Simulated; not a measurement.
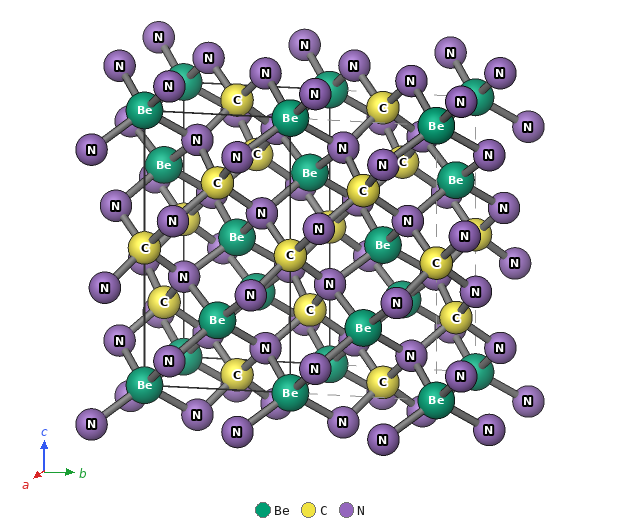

The compound is BeCN2 (space group I-42d, No. 122), taken as the geometry relaxed with DFT PBE, scalar-relativistic, plane waves, PAW.

Bonds are taken as Be–N below 1.9 Å and C–N below 1.7 Å; no other contact counts. Simplification: prune 0- and 1-connected atoms, fold 2-connected ones into links.

> What kind of net remains, and which atoms are its nodes?

A uninodal 4-connected, three-periodic net: Be, C and N are 4-connected nodes.

> Which named net is it?

It is the dia net, known from diamond, zinc blende and cristobalite.

> Is the net interpenetrated?

It is a single net, without interpenetration.

> How many nodes does the smallest cycle have?

Six.

The PBE cell relaxation behind this (8 atoms in its input) needed 11 s on 4 threads (processor not recorded). The program was a development build.
